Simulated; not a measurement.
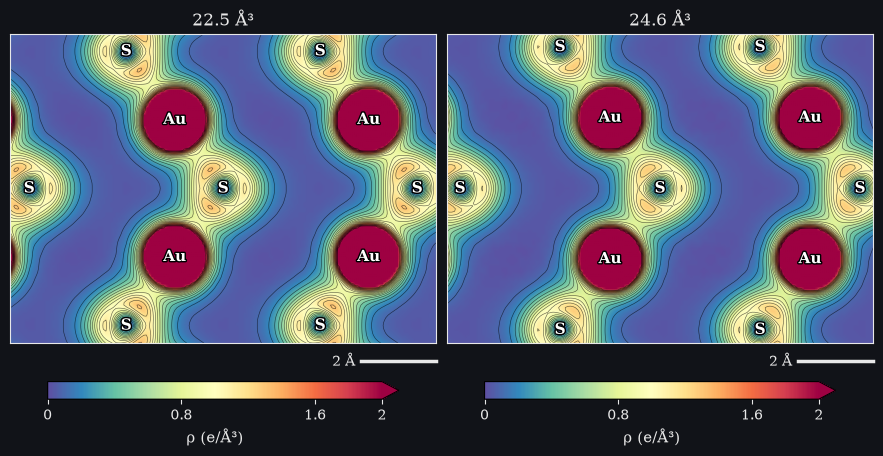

Au₂S. The valence pseudo-density of cells scaled evenly to different volumes (given per atom above each panel), on the (110) plane of each (indices in the axes of the cell below), at one length scale and on one colour scale.

Level of theory: DFT PBEsol, scalar-relativistic, plane waves, PAW.

The density is the valence pseudo-density of a PAW calculation; it isn't the true density close to the nuclei.

The largest cell:

```cif
data_structure
_symmetry_space_group_name_H-M 'P 1'
_symmetry_Int_Tables_number 1
_cell_length_a 5.2886
_cell_length_b 5.2886
_cell_length_c 5.2886
_cell_angle_alpha 90.000
_cell_angle_beta 90.000
_cell_angle_gamma 90.000
_cell_volume 147.92
loop_
_atom_site_label
_atom_site_type_symbol
_atom_site_fract_x
_atom_site_fract_y
_atom_site_fract_z
_atom_site_occupancy
S1 S 0.00000 0.00000 0.00000 1
S2 S 0.50000 0.50000 0.50000 1
Au1 Au 0.25000 0.25000 0.25000 1
Au2 Au 0.25000 0.75000 0.75000 1
Au3 Au 0.75000 0.75000 0.25000 1
Au4 Au 0.75000 0.25000 0.75000 1
```

| volume (Å³/atom) | Au–S contact in the plane (Å) | ρ at its midpoint (e/Å³) | pressure (GPa) | gap on the mesh (eV) | 
| --- | --- | --- | --- | --- |
| 22.50 | 2.221 | 0.888 | 5.9 | 1.62 | 
| 23.22 | 2.245 | ? | ? | ? | 
| 24.65 | 2.290 | 0.782 | −2.2 | 2.05 | 

Estimate the missing row, and compare with the calculation.

Answer. Over the known rows ln ρ falls by 1.84 per Å of Au–S distance (the line through the two), which gives 0.850 e/Å³ at 2.245 Å; the calculation gives 0.848 e/Å³. For the pressure, a straight line in volume between the neighbouring rows gives 3.2 GPa; the calculation gives 2.7, lower because pressure rises ever faster on compression. For the gap on the mesh, a straight line in volume between the neighbouring rows gives 1.76 eV; the calculation gives 1.77.

Cost: 3 timed runs behind this (PBEsol single point; inputs of 6 atoms) took 9.1 to 12 s of wall time each, on 2 threads of Intel Xeon at 2.5 GHz (Skylake/Cascade Lake). Launch command: `dft run input.yaml --threads 2 --pin off --max-ram 5120MiB --backend cpu --events-out ev --progress --plain --runs-dir out`. The hosts were shared, so the times are rough. The program was a development build.
